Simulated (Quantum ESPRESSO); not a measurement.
# VO2 (C2/m) in Quantum ESPRESSO: convergence with smearing width

Aim: find how far smearing width must go before the results for VO2 settle, at PBE. This setting moves, with any that are tied to it; all else stays.

Everything below comes from runs of Quantum ESPRESSO 7.5. Logs are shortened: lines on timing, memory, paths and dates and some standing lists are left out, and cuts for length are marked.

### 1 Starting point

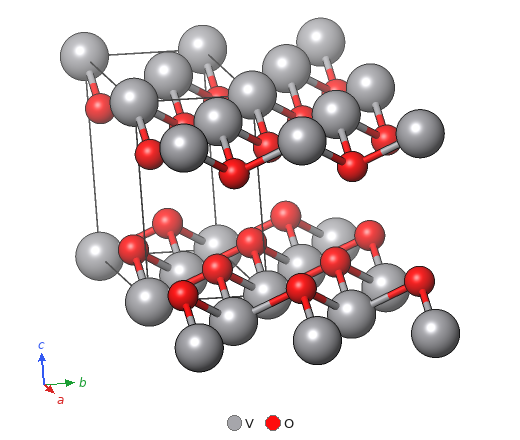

The structure, seen slightly off an axis (vanadium grey, oxygen red).

The cell comes from a database or a generator and needn't be the stable form of this composition.

### 2 With smearing width 0.5 eV

The input, pw.in:

```
&CONTROL
  calculation = 'scf'
  prefix = 'pwscf'
  outdir = './tmp'
  pseudo_dir = './pseudo'
  tprnfor = .true.
  tstress = .true.
  disk_io = 'nowf'
/
&SYSTEM
  ibrav = 0
  nat = 3
  ntyp = 2
  ecutwfc = 45
  ecutrho = 360
  nbnd = 22
  occupations = 'smearing'
  smearing = 'mv'
  degauss = 0.03674932
  nspin = 2
  starting_magnetization(1) = 0.1538
  starting_magnetization(2) = 0
/
&ELECTRONS
  conv_thr = 6d-10
  electron_maxstep = 120
  mixing_beta = 0.3
/
ATOMIC_SPECIES
V     50.9415 v_pbe_v1.4.uspp.F.UPF
O     15.9990 o_pbe_v1.2.uspp.F.UPF
CELL_PARAMETERS angstrom
   2.5120750000   -1.5335970000    0.0000000000
   2.5120750000    1.5335970000    0.0000000000
  -1.5529080000    0.0000000000    4.8032290000
ATOMIC_POSITIONS crystal
V      0.0000000000    0.0000000000    0.0000000000
O      0.2616710000    0.2616710000    0.7989200000
O      0.7383290000    0.7383290000    0.2010800000
K_POINTS automatic
8 8 5 0 0 0
```

Potentials or basis: GBRV 1.5 PBE.

Launch:

```sh
> OMP_NUM_THREADS=1 pw.x -in pw.in > pw.out
```

Wall time 1.7 min (1 thread of Arm Neoverse V1, shared host); peak memory 0.21 GiB.

Results:

* Free energy: -2855.3217 eV
* Pressure: -7.0 GPa
* Largest force: 0.548 eV/Å
* Band gap on the k mesh: none (metal or under the smearing width)
* Net moment: 0.99 μB per cell
* Absolute moment: 1.19 μB per cell
* Site moments: V +0.82; O -0.04 μB
* Valence electrons inside the program's atomic spheres: V 9.44; O 5.21

### 3 With smearing width 0.3 eV

pw.in: that of step 2 with these lines changed.

```diff
@@ -18,3 +18,3 @@
   smearing = 'mv'
-  degauss = 0.03674932
+  degauss = 0.02204959
   nspin = 2
```

Potentials or basis: GBRV 1.5 PBE.

Launch:

```sh
> OMP_NUM_THREADS=1 pw.x -in pw.in > pw.out
```

Wall time 1.8 min (1 thread of Arm Neoverse V1, shared host); peak memory 0.21 GiB.

What came out:

```
Free energy                                           : -2855.2993 eV
Pressure                                              : -7.3 GPa
Largest force                                         : 0.512 eV/Å
Band gap on the k mesh                                : none (metal or under the smearing width)
Net moment                                            : 1.00 μB per cell
Absolute moment                                       : 1.20 μB per cell
Site moments                                          : V +0.83; O -0.05 μB
Valence electrons inside the program's atomic spheres : V 9.44; O 5.21
```

### 4 With smearing width 0.2 eV

pw.in: that of step 3 with these lines changed.

```diff
@@ -18,3 +18,3 @@
   smearing = 'mv'
-  degauss = 0.02204959
+  degauss = 0.01469973
   nspin = 2
```

Launch:

```sh
> OMP_NUM_THREADS=1 pw.x -in pw.in > pw.out
```

It took 1.8 min on 1 thread of Arm Neoverse V1, shared host; peak memory 0.21 GiB.

What came out:

```yaml
Free_energy: -2855.2974 eV
Pressure: -7.3 GPa
Largest_force: 0.510 eV/Å
Band_gap_on_the_k_mesh: none (metal or under the smearing width)
Net_moment: 1.00 μB per cell
Absolute_moment: 1.20 μB per cell
Site_moments: V +0.83; O -0.05 μB
Valence_electrons_inside_the_program's_atomic_spheres: V 9.44; O 5.21
```

### 5 With smearing width 0.136 eV

pw.in: that of step 4 with these lines changed.

```diff
@@ -18,3 +18,3 @@
   smearing = 'mv'
-  degauss = 0.01469973
+  degauss = 0.00999582
   nspin = 2
```

Launch:

```sh
> OMP_NUM_THREADS=1 pw.x -in pw.in > pw.out
```

Wall time 1.8 min (1 thread of Arm Neoverse V1, shared host); peak memory 0.21 GiB.

Results:

| Property | Result |
| --- | --- |
| Free energy | -2855.2982 eV |
| Pressure | -7.3 GPa |
| Largest force | 0.510 eV/Å |
| Band gap on the k mesh | none (metal or under the smearing width) |
| Net moment | 1.00 μB per cell |
| Absolute moment | 1.20 μB per cell |
| Site moments | V +0.83; O -0.05 μB |
| Valence electrons inside the program's atomic spheres | V 9.44; O 5.21 |

### 6 With smearing width 0.1 eV

pw.in: that of step 5 with these lines changed.

```diff
@@ -18,3 +18,3 @@
   smearing = 'mv'
-  degauss = 0.00999582
+  degauss = 0.00734986
   nspin = 2
```

Potentials or basis: GBRV 1.5 PBE.

Launch:

```sh
> OMP_NUM_THREADS=1 pw.x -in pw.in > pw.out
```

It took 1.9 min on 1 thread of Arm Neoverse V1, shared host; peak memory 0.21 GiB.

The run converged. Its results:

```yaml
Free_energy: -2855.2987 eV
Pressure: -7.3 GPa
Largest_force: 0.503 eV/Å
Band_gap_on_the_k_mesh: none (metal or under the smearing width)
Net_moment: 1.00 μB per cell
Absolute_moment: 1.20 μB per cell
Site_moments: V +0.83; O -0.05 μB
Valence_electrons_inside_the_program's_atomic_spheres: V 9.44; O 5.21
```

### 7 With smearing width 0.05 eV

pw.in: that of step 6 with these lines changed.

```diff
@@ -18,3 +18,3 @@
   smearing = 'mv'
-  degauss = 0.00734986
+  degauss = 0.00367493
   nspin = 2
```

Launch:

```sh
> OMP_NUM_THREADS=1 pw.x -in pw.in > pw.out
```

Wall time 1.8 min (1 thread of Arm Neoverse V1, shared host); peak memory 0.21 GiB.

The run converged. Its results:

```yaml
Free_energy: -2855.2986 eV
Pressure: -7.3 GPa
Largest_force: 0.498 eV/Å
Band_gap_on_the_k_mesh: none (metal or under the smearing width)
Net_moment: 1.00 μB per cell
Absolute_moment: 1.20 μB per cell
Site_moments: V +0.83; O -0.05 μB
Valence_electrons_inside_the_program's_atomic_spheres: V 9.44; O 5.21
```

### 8 With smearing width 0.025 eV

pw.in: that of step 7 with these lines changed.

```diff
@@ -18,3 +18,3 @@
   smearing = 'mv'
-  degauss = 0.00367493
+  degauss = 0.00183747
   nspin = 2
```

Launch:

```sh
> OMP_NUM_THREADS=1 pw.x -in pw.in > pw.out
```

Wall time 1.8 min (1 thread of Arm Neoverse V1, shared host); peak memory 0.21 GiB.

Results (log left out):

| Property | Result |
| --- | --- |
| Free energy | -2855.2984 eV |
| Pressure | -7.3 GPa |
| Largest force | 0.497 eV/Å |
| Band gap on the k mesh | none (metal or under the smearing width) |
| Net moment | 1.00 μB per cell |
| Absolute moment | 1.20 μB per cell |
| Site moments | V +0.83; O -0.05 μB |
| Valence electrons inside the program's atomic spheres | V 9.44; O 5.21 |

### 9 With smearing width 0.01 eV

pw.in: that of step 8 with these lines changed.

```diff
@@ -18,3 +18,3 @@
   smearing = 'mv'
-  degauss = 0.00183747
+  degauss = 0.00073499
   nspin = 2
```

Potentials or basis: GBRV 1.5 PBE.

Launch:

```sh
> OMP_NUM_THREADS=1 pw.x -in pw.in > pw.out
```

pw.out:

```text
This program is part of the open-source Quantum ESPRESSO suite
     for quantum simulation of materials; please cite
         "P. Giannozzi et al., J. Phys.:Condens. Matter 21 395502 (2009);
         "P. Giannozzi et al., J. Phys.:Condens. Matter 29 465901 (2017);
         "P. Giannozzi et al., J. Chem. Phys. 152 154105 (2020);
     in publications or presentations arising from this work. More details at

     Message from routine setup:
     using ibrav=0 with symmetry is DISCOURAGED, use correct ibrav instead

     G-vector sticks info
     --------------------
     sticks:   dense  smooth     PW     G-vecs:    dense   smooth      PW
     Sum         781     393    129                28799    10163    1923

     Using Slab Decomposition

     bravais-lattice index     =            0
     lattice parameter (alat)  =       5.5618  a.u.
     unit-cell volume          =     249.7490 (a.u.)^3
     number of atoms/cell      =            3
     number of atomic types    =            2
     number of electrons       =        25.00
     number of Kohn-Sham states=           22
     kinetic-energy cutoff     =      45.0000  Ry
     charge density cutoff     =     360.0000  Ry
     scf convergence threshold =      6.0E-10
     mixing beta               =       0.3000
     number of iterations used =            8  plain     mixing
     Exchange-correlation= SLA  PW   PBE  PBE
                           (   1   4   3   4   0   0   0)

     celldm(1)=   5.561847  celldm(2)=   0.000000  celldm(3)=   0.000000
     celldm(4)=   0.000000  celldm(5)=   0.000000  celldm(6)=   0.000000

     crystal axes: (cart. coord. in units of alat)
               a(1) = (   0.853518  -0.521064   0.000000 )
               a(2) = (   0.853518   0.521064   0.000000 )
               a(3) = (  -0.527625   0.000000   1.631974 )

     reciprocal axes: (cart. coord. in units 2 pi/alat)
               b(1) = (  0.585811 -0.959575  0.189396 )
               b(2) = (  0.585811  0.959575  0.189396 )
               b(3) = ( -0.000000  0.000000  0.612755 )

     PseudoPot. # 1 for V  read from file:
     v_pbe_v1.4.uspp.F.UPF
[... 50 lines left out ...]
        k(    6) = (   0.0732264   0.1199469   0.2687764), wk =   0.0125000
[... 85 lines left out ...]
        k(   92) = (  -0.5858110   0.0000000  -0.0668446), wk =   0.0062500
        k(   93) = (  -0.5858110   0.0000000   0.0557063), wk =   0.0062500

     Dense  grid:    28799 G-vectors     FFT dimensions: (  36,  36,  60)

     Smooth grid:    10163 G-vectors     FFT dimensions: (  24,  24,  45)

     Check: negative core charge=   -0.000003
     Generating pointlists ...
     new r_m :   0.2652 (alat units)  1.4749 (a.u.) for type    1
     new r_m :   0.2652 (alat units)  1.4749 (a.u.) for type    2

     Initial potential from superposition of free atoms

     starting charge      24.9988, renormalised to      25.0000

     negative rho (up, down):  4.072E-04 2.977E-04
     Starting wfcs are   18 randomized atomic wfcs +    4 random wfcs

     Self-consistent Calculation

     iteration #  1     ecut=    45.00 Ry     beta= 0.30
     Davidson diagonalization with overlap
     ethr =  1.00E-02,  avg # of iterations =  5.7

     negative rho (up, down):  4.241E-04 4.434E-04
[... 175 lines left out ...]
     iteration # 16     ecut=    45.00 Ry     beta= 0.30
     Davidson diagonalization with overlap
     ethr =  4.90E-12,  avg # of iterations =  1.5

     negative rho (up, down):  2.426E-04 1.180E-03

     Magnetic moment per site  (integrated on atomic sphere of radius R)
     atom   1 (R=0.265)  charge=  9.4429  magn=  0.8275
     atom   2 (R=0.265)  charge=  5.2054  magn= -0.0462
     atom   3 (R=0.265)  charge=  5.2054  magn= -0.0462

     End of self-consistent calculation

     Number of k-points >= 100: set verbosity='high' to print the bands.

     the Fermi energy is     7.4459 ev

!    total energy              =    -209.86055274 Ry
     estimated scf accuracy    <          3.5E-10 Ry
     smearing contrib. (-TS)   =      -0.00000627 Ry
     internal energy E=F+TS    =    -209.86054646 Ry

     The total energy is F=E-TS. E is the sum of the following terms:
     one-electron contribution =    -134.93980226 Ry
     hartree contribution      =      76.76983591 Ry
     xc contribution           =     -34.04910425 Ry
     ewald contribution        =    -117.64147585 Ry

     total magnetization       =     1.00 Bohr mag/cell
     absolute magnetization    =     1.20 Bohr mag/cell

     convergence has been achieved in  16 iterations

     negative rho (up, down):  2.426E-04 1.180E-03

     Forces acting on atoms (cartesian axes, Ry/au):

     atom    1 type  1   force =     0.00000000    0.00000000    0.00000000
     atom    2 type  2   force =     0.00906455   -0.00000000    0.01722099
     atom    3 type  2   force =    -0.00906455   -0.00000000   -0.01722099

     Total force =     0.027522     Total SCF correction =     0.000009

     Computing stress (Cartesian axis) and pressure

     negative rho (up, down):  2.426E-04 1.180E-03
          total   stress  (Ry/bohr**3)                   (kbar)     P=      -72.78
  -0.00049312   0.00000000  -0.00012906          -72.54        0.00      -18.98
  -0.00000000  -0.00079144   0.00000000           -0.00     -116.43        0.00
  -0.00012906  -0.00000000  -0.00019959          -18.98       -0.00      -29.36

=------------------------------------------------------------------------------=
   JOB DONE.
=------------------------------------------------------------------------------=
```

It took 2 min on 1 thread of Arm Neoverse V1, shared host; peak memory 0.21 GiB.

Results:

| Item | Value |
| --- | --- |
| Free energy | -2855.2983 eV |
| Pressure | -7.3 GPa |
| Largest force | 0.500 eV/Å |
| Band gap on the k mesh | none (metal or under the smearing width) |
| Net moment | 1.00 μB per cell |
| Absolute moment | 1.20 μB per cell |
| Site moments | V +0.83; O -0.05 μB |
| Valence electrons inside the program's atomic spheres | V 9.44; O 5.21 |

### 10 Result

| smearing width | energy less the tightest run, at zero smearing (meV/atom) | pressure (GPa) | largest force (eV/Å) | absolute moment (μB) | SCF cycles | CPU time (s) | peak memory (GiB) |
| --- | --- | --- | --- | --- | --- | --- | --- |
| 0.5 eV | -7.82 | -7.04 | 0.548 | 1.19 | 13 | 100 | 0.21 |
| 0.3 eV | -0.36 | -7.26 | 0.512 | 1.20 | 14 | 110 | 0.21 |
| 0.2 eV | 0.30 | -7.29 | 0.510 | 1.20 | 14 | 110 | 0.21 |
| 0.136 eV | 0.04 | -7.28 | 0.510 | 1.20 | 14 | 110 | 0.21 |
| 0.1 eV | -0.14 | -7.28 | 0.503 | 1.20 | 15 | 120 | 0.21 |
| 0.05 eV | -0.11 | -7.30 | 0.498 | 1.20 | 14 | 110 | 0.21 |
| 0.025 eV | -0.05 | -7.29 | 0.497 | 1.20 | 14 | 110 | 0.21 |
| 0.01 eV | 0.00 | -7.28 | 0.500 | 1.20 | 16 | 120 | 0.21 |

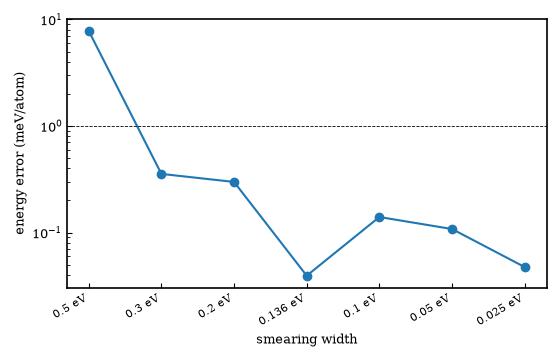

Size of the energy error against the tightest run, which is left out; errors under 0.01 meV/atom are drawn at 0.01, and the dashed line marks 1 meV/atom.

Against the tightest run, the energy stays within 1 meV/atom from 0.3 eV on; the pressure stays within 0.1 GPa from 0.3 eV on; the largest force stays within 0.005 eV/Å from 0.1 eV on; the absolute moment stays within 0.02 μB from 0.5 eV on. Narrower smearing needs a denser k mesh, so at a fixed mesh the narrowest width isn't the most accurate. The tightest run that finished is the yardstick and may itself not be fully converged.

Caveats: semilocal functionals often make such compounds metallic where correlation or magnetic order opens a gap, which also shifts bond lengths.
